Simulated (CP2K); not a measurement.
## A series of single points on YN

System: YN (2 atoms in the cell).
Method: Kohn-Sham DFT of a periodic cell, LDA, GTH-PADE with UZH-TZVP basis, no spin polarisation (CP2K 2026.2).

The 6 runs differ only in the geometry, by an even scaling of the cell at fixed fractional positions. The structure derives from an entry of the Crystallography Open Database.

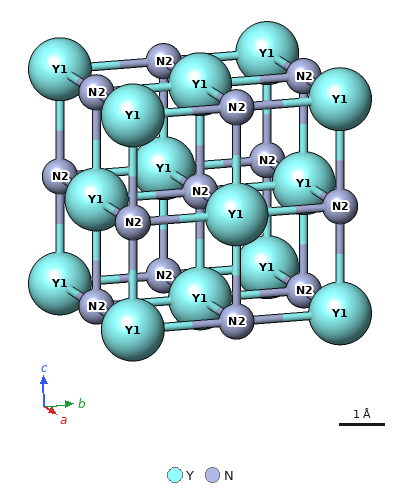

Figure 1. The structure of run 4 (ball-and-stick view of the cell 4 times as large as that of the calculation, set on its symmetry axes, seen slightly off an axis; atoms are numbered from 1 in the order of the input). An atom can appear more than once, as a periodic image.

## Input of run 4
```
&GLOBAL
  PROJECT yn_eos
  RUN_TYPE ENERGY_FORCE
  PRINT_LEVEL LOW
&END GLOBAL
&FORCE_EVAL
  METHOD QS
  STRESS_TENSOR ANALYTICAL
  &DFT
    BASIS_SET_FILE_NAME BASIS_MOLOPT_UZH
    POTENTIAL_FILE_NAME GTH_POTENTIALS
    WFN_RESTART_FILE_NAME previous-RESTART.kp
    &MGRID
      CUTOFF 450
      REL_CUTOFF 60
      NGRIDS 5
    &END MGRID
    &QS
      METHOD GPW
      EPS_DEFAULT 1.0E-10
    &END QS
    &KPOINTS
      SCHEME MONKHORST-PACK 9 9 9
      GAMMA_CENTERED T
      SYMMETRY T
      SYMMETRY_BACKEND SPGLIB
    &END KPOINTS
    &SCF
      SCF_GUESS RESTART
      EPS_SCF 1.0E-6
      MAX_SCF 100
      ADDED_MOS 13
      CHOLESKY OFF
      EPS_EIGVAL 1.0E-7
      &DIAGONALIZATION ON
        ALGORITHM STANDARD
      &END DIAGONALIZATION
      &MIXING ON
        METHOD BROYDEN_MIXING
        ALPHA 0.4
        BETA 1.5
        NBUFFER 8
      &END MIXING
      &SMEAR ON
        METHOD FERMI_DIRAC
        ELECTRONIC_TEMPERATURE 580.23
      &END SMEAR
    &END SCF
    &XC
      &XC_FUNCTIONAL
        &LDA_X
        &END LDA_X
        &LDA_C_PW
        &END LDA_C_PW
      &END XC_FUNCTIONAL
    &END XC
    &PRINT
      &KPOINTS ON
      &END KPOINTS
      &MULLIKEN ON
      &END MULLIKEN
      &MO ON
        ENERGIES T
        OCCUPATION_NUMBERS T
        &EACH
          QS_SCF 0
        &END EACH
        ADD_LAST NUMERIC
      &END MO
    &END PRINT
  &END DFT
  &SUBSYS
    &CELL
      A 3.4713985816 0.0000000000 0.0000000000
      B 1.7356992908 3.0063193584 0.0000000000
      C 1.7356992908 1.0021064528 2.8343850729
      PERIODIC XYZ
    &END CELL
    &COORD
      SCALED
      Y   0.0000000000 0.0000000000 0.0000000000
      N   0.5000000000 0.5000000000 0.5000000000
    &END COORD
    &KIND Y
      BASIS_SET TZVP-MOLOPT-PBE-GTH-q11
      POTENTIAL GTH-PADE-q11
    &END KIND
    &KIND N
      BASIS_SET TZVP-MOLOPT-PBE-GTH-q5
      POTENTIAL GTH-PADE-q5
    &END KIND
    &PRINT
      &ATOMIC_COORDINATES ON
      &END ATOMIC_COORDINATES
      &CELL ON
      &END CELL
    &END PRINT
  &END SUBSYS
  &PRINT
    &FORCES ON
    &END FORCES
    &STRESS_TENSOR ON
    &END STRESS_TENSOR
  &END PRINT
&END FORCE_EVAL
```

Command:
```bash
OMP_NUM_THREADS=1 cp2k.psmp -i yn_eos.inp -o yn_eos.out
```

Run 3 differs from it as follows:
```diff
-      A 3.4713985816 0.0000000000 0.0000000000
-      B 1.7356992908 3.0063193584 0.0000000000
-      C 1.7356992908 1.0021064528 2.8343850729
+      A 3.4254143780 0.0000000000 0.0000000000
+      B 1.7127071890 2.9664958699 0.0000000000
+      C 1.7127071890 0.9888319566 2.7968391279
```

## Results, with one run withheld

| run | volume per atom (Å³) | free energy per atom, from the lowest run given (meV) | pressure (GPa) | gap on the mesh (eV) |
| --- | --- | --- | --- | --- |
| 1 | 13.630 | 4.82 | 4.74 | 0.00 |
| 2 | 13.920 | 0.00 | 0.65 | 0.05 |
| 3 | 14.210 | ? | ? | ? |
| 4 | 14.790 | 24.84 | −9.27 | 0.16 |
| 5 | 15.080 | 44.07 | −11.93 | 0.19 |
| 6 | 15.370 | 67.85 | −14.31 | 0.22 |

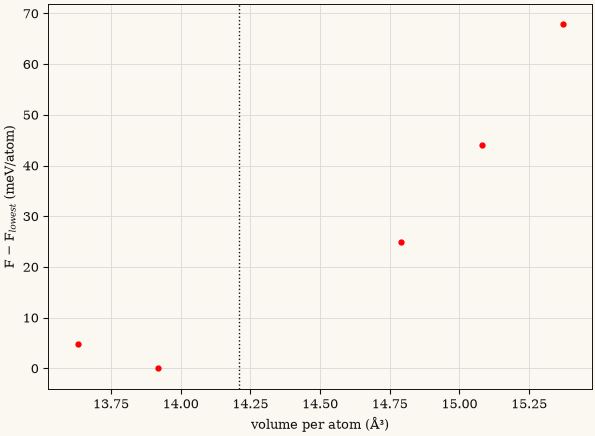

Figure 2. Free energy per atom of the runs given; the dotted line marks run 3.

Estimate the energy of run 3 from the others.

A cubic polynomial in V^(−2/3) (the Birch–Murnaghan form), fitted to the 5 runs given, misses them by under 0.01 meV per atom. With x = V^(−2/3) − 0.16793 Å⁻², it reads F = 11.963 − 5385.4 x + 5.9926e+05 x² + 3.8968e+05 x³ (meV per atom). At run 3 it gives 2.20 meV per atom, and the run itself gives 2.20. The slope of the fit gives a pressure −dF/dV of −3.02 GPa there, and the run prints −3.01 GPa. The fit has its minimum at 13.969 Å³ per atom, where V d²F/dV² gives 183 GPa: the bulk modulus at this level, since symmetry fixes the shape and the positions. The gap on the mesh goes, without turning, from 0.00 eV in run 1 to 0.22 eV in run 6; run 3 has 0.09 eV. These are gaps of this functional on this mesh, which can miss the band edges; they aren't the measured gap.

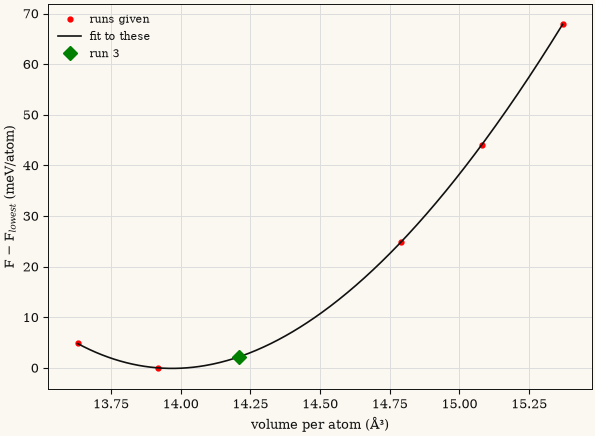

Figure 3. The fit and the withheld run.

## Some lines of the output (run 3)
```
[...]
 CELL| Volume [angstrom^3]:                                            28.420018
 CELL_REF| Volume [angstrom^3]:                                        28.420018
                        Smear method:                                FERMI_DIRAC
  Step     Update method      Time    Convergence         Total energy    Change
  Fermi energy:                                                 0.35746577878778
  Total energy:                                               -48.46494406788337
  Total energy (extrapolated to T->0):                        -48.46493014182911
 MO| E(Fermi):            0.357466 a.u.          9.727139 eV
 MO| Band gap:            0.285147 a.u.          7.759233 eV
 MO| Band gap:            0.224878 a.u.          6.119240 eV
 MO| Band gap:            0.204876 a.u.          5.574962 eV
 MO| Band gap:            0.280124 a.u.          7.622571 eV
```

Cost: 6 timed runs behind this (LDA single point; inputs of 2 atoms) took 2.2 to 3.2 min of wall time each (median 2.8 min), on one thread of Intel Xeon Platinum 8259CL (Skylake/Cascade Lake). The hosts were shared with other jobs, which can slow a run.
